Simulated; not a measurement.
# Single-point calculation, with input and output: Zr₁₆Se₄₇ (part 2 of 2)

Zr₁₆Se₄₇ (defect cell, 63 atoms in the cell); DFT PBE, scalar-relativistic, plane waves, PAW, spin-polarised; cutoff 420 eV, 1×1×1 k-mesh, Gaussian smearing of 0.05 eV, collinear spins. The structure derives from an entry of the Crystallography Open Database.

Output, continued
```
--- Per-component energies (eV) ---
  E_band       = -19434.252135
  E_kinetic    = 10906.768466
  E_local      = -129025.031290  (includes V_loc(G=0)·N_el)
  E_nonlocal   = -26730.103837
  E_hartree    = 62051.573541
  E_xc         = -7506.097460
  E_vxc        = -7697.972835  (∫ρ·V_xc dr)
  E_paw        = -137090.390708  (= ΣΔE_a)
  E_vpaw       = 9008.966498  (= ΣTr[D̂ρ^β])
  E_aug_tail   = -0.027568  (compensation charges beyond the density's cutoff)
  E_ewald      = -96660.297160
  E_smearing   = -0.000035  (= −TS)
  E_closure    = 0.000000  (closes the sum)
  Σ components = -324053.606051   (vs F -324053.606051, Δ=0.00e0)
--- Forces (eV/Å), atoms counted from 1 ---
  atom   1  Zr    -0.02124221     0.00537607     0.00039651
  atom   2  Zr     0.01114178     0.01076646     0.00173895
  atom   3  Zr     0.01728047     0.00729641     0.00001196
  atom   4  Zr     0.04192496     0.00013839    -0.02179832
  atom   5  Zr     0.00042171    -0.00041612    -0.00174229
  atom   6  Zr     0.00334063     0.00370087     0.00597041
  atom   7  Zr     0.01548022     0.00226530     0.00154224
  atom   8  Zr     0.02259518     0.00810440     0.00219689
  atom   9  Zr    -0.00347812     0.00200237     0.00245346
  atom  10  Zr    -0.03241593     0.00385059    -0.00314385
  atom  11  Zr    -0.01779555    -0.02830961     0.00751768
  atom  12  Zr    -0.02598833    -0.01933864    -0.00299001
  atom  13  Zr    -0.01150075     0.01445922     0.00394697
  atom  14  Zr    -0.00972255     0.01000464    -0.00134001
  atom  15  Zr    -0.03846694     0.00286104     0.00261961
  atom  16  Zr    -0.00936105    -0.00767031    -0.00045992
  atom  17  Se    -0.00796368     0.00224035    -0.02707771
  atom  18  Se    -0.00419552    -0.02068837    -0.01185794
  atom  19  Se    -0.01001708     0.00074326     0.00494966
  atom  20  Se    -0.00438028    -0.00286233    -0.01048156
  atom  21  Se    -0.01162458     0.00126597    -0.02900213
  atom  22  Se     0.00312827     0.02759410    -0.01703013
  atom  23  Se     0.00720747     0.00146469    -0.01046959
  atom  24  Se     0.01177087     0.00138794    -0.00059264
  atom  25  Se     0.02652818    -0.00325107     0.00042337
  atom  26  Se    -0.00456886    -0.01479569     0.00476373
  atom  27  Se     0.01311800    -0.00113472    -0.00858264
  atom  28  Se    -0.00928897     0.00439794     0.01151040
  atom  29  Se     0.02277402    -0.01009621     0.02420069
  atom  30  Se     0.01594580    -0.00872030    -0.00390534
  atom  31  Se     0.02339536     0.00871634     0.02178860
  atom  32  Se     0.01567023     0.00182523    -0.00523192
  atom  33  Se     0.02503686     0.00131895    -0.00977500
  atom  34  Se     0.00459254    -0.01627655    -0.01845938
  atom  35  Se     0.01939664     0.00258120    -0.01386449
  atom  36  Se    -0.00544694     0.00177788    -0.00458469
  atom  37  Se     0.02095226     0.00092731    -0.01205439
  atom  38  Se     0.01137350     0.03308653    -0.01140417
  atom  39  Se     0.02157495    -0.00049876    -0.00743440
  atom  40  Se    -0.00761600    -0.00074412     0.00497300
  atom  41  Se    -0.00422960     0.00139258     0.01844213
  atom  42  Se    -0.00368197    -0.00820304     0.01041976
  atom  43  Se     0.00027470    -0.00531183     0.00734370
  atom  44  Se    -0.00329304     0.00541066     0.00438392
  atom  45  Se     0.00642890    -0.00821653    -0.00956389
  atom  46  Se     0.00275300     0.00533681     0.00945271
  atom  47  Se    -0.00666485     0.00571593     0.00006250
  atom  48  Se    -0.01086464    -0.00034626    -0.00091903
  atom  49  Se    -0.00045206     0.00452371     0.01290532
  atom  50  Se    -0.00907348    -0.01466582     0.01060811
  atom  51  Se    -0.01217725    -0.00154025     0.00713745
  atom  52  Se     0.00485375    -0.00721935     0.01071733
  atom  53  Se    -0.00480020    -0.00454058     0.01763504
  atom  54  Se     0.00166398     0.00925654     0.01142316
  atom  55  Se    -0.00373432     0.00495917    -0.00017418
  atom  56  Se    -0.01532018     0.00661114     0.00692210
  atom  57  Se     0.00537945     0.00616115     0.00724078
  atom  58  Se    -0.02489251    -0.00904525     0.00185766
  atom  59  Se     0.00614753    -0.00752264     0.00179368
  atom  60  Se    -0.01859918    -0.00132467    -0.00809713
  atom  61  Se    -0.01096078    -0.01169139     0.00352944
  atom  62  Se    -0.02419104    -0.00139012    -0.00424770
  atom  63  Se     0.00585459     0.00629637     0.01342629
  max |Σ_I F_I| component: 2.07e-5 eV/Å
--- Band table (eV) ---
  k-point 0 ↑: bands = ["-39.9488", "-39.9475", "-39.8509", "-39.8422", "-39.7390", "-39.7353", "-39.7226", "-39.7181", "-39.7150", "-39.7108", ... 357 levels left out ..., "5.0363", "5.0687", "5.1500", "5.1724", "5.2154", "5.3295", "5.3996", "5.4295", "5.4693", "5.5259", "5.5429", "5.5767", "5.6087", "5.6451", "5.6809", "5.7096", "5.7498", "5.7758", "5.8706", "5.8863", "5.9137", "6.0087", "6.0411", "6.0892", "6.1203", "6.1501", "6.2115", "6.2600", "6.4327",
      "6.4898", "6.4976", "6.5206", "6.5726", "6.5809", "6.6034", "6.6186", "6.6721", "6.7147", "6.7454", "6.7526", "6.7805", "6.8057", "6.8106", "6.8435", "6.8875", "6.9777", "6.9810", "7.0049", "7.0463", "7.1072", "7.1379", "7.1662", "7.2169", "7.2322", "7.2593", "7.2939", "7.3012", "7.3723", "7.4313", "7.4416", "7.4770", "7.5190", "7.5296", "7.5675", "7.5756", "7.6098", "7.6217", "7.6379", "7.7087",
      "7.7798", "7.8206", "7.8306", "7.8474", "7.8898", "7.9273", "7.9684", "7.9824", "7.9864", "8.0150", "8.0269", "8.0745", "8.1351", "8.1607", "8.1815", "8.2478", "8.2885", "8.3070", "8.3373", "8.3447", "8.3832", "8.4187", "8.4677", "8.5093", "8.5422", "8.5540", "8.5796", "8.6114", "8.6532", "8.7098", "8.7619", "8.8261", "8.9924", "9.0516", "9.3156", "9.3460", "9.6179", "9.7076", "9.7825", "10.1914",
      "10.2054", "10.5635", "10.6640", "10.7164", "10.9143", "11.0098", "11.2609", "11.2659", "11.3073", "11.3315", "11.3771", "11.3894", "11.4266", "11.4312", "11.4549", "11.5050", "11.5127", "11.5411", "11.5806", "11.6069", "11.6257", "11.7170", "11.7263", "11.8007", "11.8602", "11.8860", "11.8941", "11.9092", "11.9222", "11.9559", "11.9686", "12.0020", "12.1358", "12.1650", "12.1902", "12.2318", "12.2767", "12.2803", "12.3005", "12.3070",
      "12.3310", "12.3540", "12.3700", "12.4641", "12.4799", "12.5439", "12.5484", "12.5744", "12.5909", "12.6631", "12.6809", "12.6946", "12.7069", "12.7234", "12.7641", "12.8096", "12.8323", "12.8794", "12.8980", "12.9951", "13.0230", "13.0562", "13.0773", "13.1504", "13.2103", "13.2549", "13.3428", "13.3684", "13.4040", "13.4308", "13.4346", "13.6016", "13.6140", "13.6558", "13.6665", "13.7678", "13.7748", "13.8378", "13.8607", "13.9006",
      "13.9310", "13.9780", "13.9920", "14.0181", "14.0260", "14.0531", "14.1054", "14.1210", "14.1338", "14.1542", "14.3656"]
  k-point 0 ↓: bands = ["-39.9488", "-39.9475", "-39.8509", "-39.8422", "-39.7390", "-39.7353", "-39.7226", "-39.7181", "-39.7150", "-39.7108", ... 357 levels left out ..., "5.0363", "5.0687", "5.1500", "5.1724", "5.2154", "5.3295", "5.3996", "5.4295", "5.4693", "5.5259", "5.5429", "5.5767", "5.6087", "5.6451", "5.6809", "5.7096", "5.7498", "5.7758", "5.8706", "5.8863", "5.9137", "6.0087", "6.0411", "6.0892", "6.1203", "6.1501", "6.2115", "6.2600", "6.4327",
      "6.4898", "6.4976", "6.5206", "6.5726", "6.5809", "6.6034", "6.6186", "6.6721", "6.7147", "6.7454", "6.7526", "6.7805", "6.8057", "6.8106", "6.8435", "6.8875", "6.9777", "6.9810", "7.0049", "7.0463", "7.1072", "7.1379", "7.1662", "7.2169", "7.2322", "7.2593", "7.2939", "7.3012", "7.3723", "7.4313", "7.4416", "7.4770", "7.5190", "7.5296", "7.5675", "7.5756", "7.6098", "7.6217", "7.6379", "7.7087",
      "7.7798", "7.8206", "7.8306", "7.8474", "7.8898", "7.9273", "7.9684", "7.9824", "7.9864", "8.0150", "8.0269", "8.0745", "8.1351", "8.1607", "8.1815", "8.2478", "8.2885", "8.3070", "8.3373", "8.3447", "8.3832", "8.4187", "8.4677", "8.5093", "8.5422", "8.5540", "8.5796", "8.6114", "8.6532", "8.7098", "8.7619", "8.8261", "8.9924", "9.0516", "9.3156", "9.3460", "9.6179", "9.7076", "9.7825", "10.1914",
      "10.2054", "10.5635", "10.6640", "10.7164", "10.9143", "11.0098", "11.2609", "11.2659", "11.3073", "11.3315", "11.3771", "11.3894", "11.4266", "11.4312", "11.4549", "11.5050", "11.5127", "11.5411", "11.5806", "11.6069", "11.6257", "11.7170", "11.7263", "11.8007", "11.8602", "11.8860", "11.8941", "11.9092", "11.9222", "11.9559", "11.9686", "12.0020", "12.1358", "12.1650", "12.1902", "12.2318", "12.2767", "12.2803", "12.3005", "12.3070",
      "12.3310", "12.3540", "12.3700", "12.4641", "12.4799", "12.5439", "12.5484", "12.5744", "12.5909", "12.6631", "12.6809", "12.6946", "12.7069", "12.7234", "12.7641", "12.8096", "12.8323", "12.8794", "12.8980", "12.9951", "13.0230", "13.0562", "13.0773", "13.1504", "13.2103", "13.2549", "13.3428", "13.3684", "13.4040", "13.4308", "13.4346", "13.6016", "13.6140", "13.6558", "13.6665", "13.7678", "13.7748", "13.8378", "13.8607", "13.9006",
      "13.9310", "13.9780", "13.9920", "14.0181", "14.0260", "14.0531", "14.1054", "14.1210", "14.1338", "14.1542", "14.3656"]
--- Löwdin populations: 63 sites ---
  site symbol       q [e]    m [muB]
     0     Zr     11.3129     0.0000
     1     Zr     11.3414     0.0000
     2     Zr     11.3426     0.0000
     3     Zr     11.3118     0.0000
     4     Zr     11.3477    -0.0000
     5     Zr     11.3434     0.0000
     6     Zr     11.3412     0.0000
     7     Zr     11.3462    -0.0000
     8     Zr     11.3342     0.0000
     9     Zr     11.3468    -0.0000
    10     Zr     11.3562     0.0000
    11     Zr     11.3463    -0.0000
    12     Zr     11.3573     0.0000
    13     Zr     11.3451    -0.0000
    14     Zr     11.3353     0.0000
    15     Zr     11.3447    -0.0000
    16     Se     16.3298    -0.0000
    17     Se     16.3094    -0.0000
    18     Se     16.2983    -0.0000
    19     Se     16.3012    -0.0000
    20     Se     16.3307    -0.0000
    21     Se     16.3086    -0.0000
    22     Se     16.3003    -0.0000
    23     Se     16.3665    -0.0000
    24     Se     16.3657    -0.0000
    25     Se     16.3312    -0.0000
    26     Se     16.3663    -0.0000
    27     Se     16.3306    -0.0000
    28     Se     16.3326    -0.0000
    29     Se     16.3683    -0.0000
    30     Se     16.3308    -0.0000
    31     Se     16.0762    -0.0000
    32     Se     16.0828    -0.0000
    33     Se     16.0516    -0.0000
    34     Se     16.0860     0.0000
    35     Se     16.0651    -0.0000
    36     Se     16.0828    -0.0000
    37     Se     16.0528    -0.0000
    38     Se     16.0761    -0.0000
    39     Se     16.1230    -0.0000
    40     Se     16.1215    -0.0000
    41     Se     16.1122    -0.0000
    42     Se     16.1144    -0.0000
    43     Se     16.1112     0.0000
    44     Se     16.1047    -0.0000
    45     Se     16.1212    -0.0000
    46     Se     16.1097     0.0000
    47     Se     16.0782    -0.0000
    48     Se     16.0724     0.0000
    49     Se     16.0498    -0.0000
    50     Se     16.0740     0.0000
    51     Se     16.0574    -0.0000
    52     Se     16.0737     0.0000
    53     Se     16.0494    -0.0000
    54     Se     16.0845     0.0000
    55     Se     16.1063    -0.0000
    56     Se     16.1265    -0.0000
    57     Se     16.0996    -0.0000
    58     Se     16.1240    -0.0000
    59     Se     16.1001     0.0000
    60     Se     16.1008    -0.0000
    61     Se     16.1092    -0.0000
    62     Se     16.1012     0.0000
  spilling = 0.002837 (of n_electrons = 944.000000)
--- Bader charges: 63 sites ---
  site symbol  charge [e]  shift [e]    m [muB]
     0     Zr      1.8436     0.0009     0.0000
     1     Zr      1.8486     0.0007     0.0000
     2     Zr      1.8471     0.0007     0.0000
     3     Zr      1.8461     0.0008     0.0000
     4     Zr      1.8456     0.0007     0.0000
     5     Zr      1.8475     0.0007     0.0000
     6     Zr      1.8480     0.0007     0.0000
     7     Zr      1.8473     0.0007     0.0000
     8     Zr      1.8025     0.0009     0.0000
     9     Zr      1.8419     0.0007     0.0000
    10     Zr      1.8330     0.0007     0.0000
    11     Zr      1.8425     0.0007     0.0000
    12     Zr      1.8329     0.0007     0.0000
    13     Zr      1.8434     0.0007     0.0000
    14     Zr      1.8020     0.0009     0.0000
    15     Zr      1.8431     0.0007     0.0000
    16     Se     -0.9771     0.0003     0.0000
    17     Se     -0.9479     0.0003     0.0000
    18     Se     -0.9714     0.0003     0.0000
    19     Se     -0.9570     0.0003     0.0000
    20     Se     -0.9786     0.0003     0.0000
    21     Se     -0.9471     0.0003     0.0000
    22     Se     -0.9713     0.0003     0.0000
    23     Se     -1.0033     0.0002     0.0000
    24     Se     -1.0026     0.0002     0.0000
    25     Se     -0.9606     0.0002     0.0000
    26     Se     -1.0030     0.0002     0.0000
    27     Se     -0.9615     0.0002     0.0000
    28     Se     -0.9609     0.0002     0.0000
    29     Se     -1.0028     0.0002     0.0000
    30     Se     -0.9594     0.0002     0.0000
    31     Se     -0.4531     0.0002     0.0000
    32     Se     -0.4445     0.0002     0.0000
    33     Se     -0.4328     0.0003     0.0000
    34     Se     -0.4489     0.0002     0.0000
    35     Se     -0.4330     0.0002     0.0000
    36     Se     -0.4444     0.0002     0.0000
    37     Se     -0.4336     0.0003     0.0000
    38     Se     -0.4369     0.0002     0.0000
    39     Se     -0.4917     0.0002     0.0000
    40     Se     -0.4797     0.0002     0.0000
    41     Se     -0.4746     0.0002     0.0000
    42     Se     -0.4740     0.0002     0.0000
    43     Se     -0.4732     0.0002     0.0000
    44     Se     -0.4705     0.0002     0.0000
    45     Se     -0.4901     0.0002     0.0000
    46     Se     -0.4752     0.0002     0.0000
    47     Se     -0.4567     0.0002     0.0000
    48     Se     -0.4498     0.0003     0.0000
    49     Se     -0.4396     0.0003     0.0000
    50     Se     -0.4420     0.0002     0.0000
    51     Se     -0.4353     0.0003     0.0000
    52     Se     -0.4495     0.0003     0.0000
    53     Se     -0.4413     0.0003     0.0000
    54     Se     -0.4521     0.0002     0.0000
    55     Se     -0.4802     0.0003     0.0000
    56     Se     -0.5102     0.0003     0.0000
    57     Se     -0.4775     0.0003     0.0000
    58     Se     -0.5074     0.0003     0.0000
    59     Se     -0.4768     0.0003     0.0000
    60     Se     -0.4764     0.0003     0.0000
    61     Se     -0.4810     0.0003     0.0000
    62     Se     -0.4783     0.0003     0.0000
  estimated error of the sums over rays = 6.9e-4 e
```

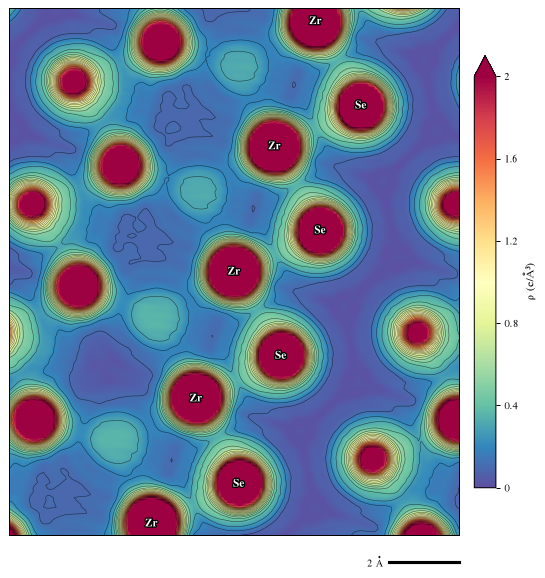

Valence charge density (pseudo) on the (101̄) plane of the calculation cell. The section cuts through Zr and Se sites. Zr–Se (2.71 Å): ρ is about 0.4 e/Å³ halfway. Zr–Se (2.74 Å): ρ is about 0.37 e/Å³ halfway. Away from the nuclei the density in this plane falls to 0.008 e/Å³ at its lowest. In a PAW calculation such maps are meaningful between the atoms, not at the nuclei.

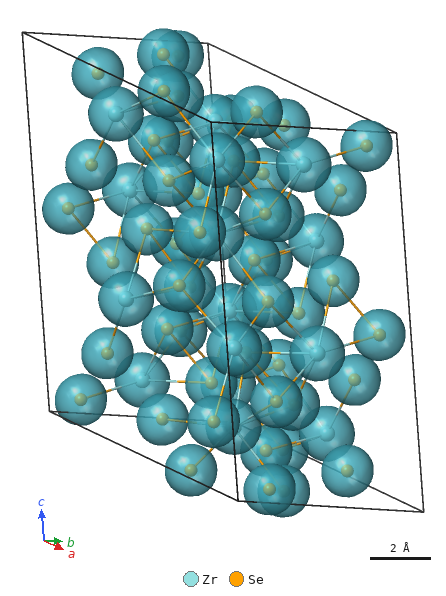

Isosurface of the valence charge density (pseudo) at 0.8 e/Å³ (cyan), seen at an oblique angle. Sticks mark near contacts. The outline is the calculation cell. At this value the density breaks into separate islands; it holds about 70 % of the electrons treated as valence (semicore included). It is pinched off along the Se–Se (2.39 Å), Zr–Se (2.67 Å), Se–Se (2.45 Å) and Zr–Se (2.71 Å) contacts. On the grid the lowest density along these lines, outside the cores, is 0.61 e/Å³ (Se–Se, 2.39 Å), 0.39 e/Å³ (Zr–Se, 2.67 Å), 0.54 e/Å³ (Se–Se, 2.45 Å) and 0.36 e/Å³ (Zr–Se, 2.71 Å).

Key numbers

- outcome: converged
- electrons treated: 944
- free energy: −324053.6061 eV
- Fermi energy: 9.482 eV
- gap on the k-point mesh: 0.27 eV
- net moment of the cell: 0.00 μB
- integrated absolute moment: 0.00 μB
- largest force (length of the vector): 0.047 eV/Å
- hardware: 8 threads of Arm Neoverse V2, 24 GiB of memory available, shared host
- wall time: 4.4 min (CPU time 35 min)
- peak memory: 4.3 GiB

Remarks

Warnings of the run: some starting moments were not kept. So coarse a mesh can miss the band edges, so the true gap of this method can be much smaller, or zero. The k-point mesh is coarse for a cell of this size, so the results may not be converged.
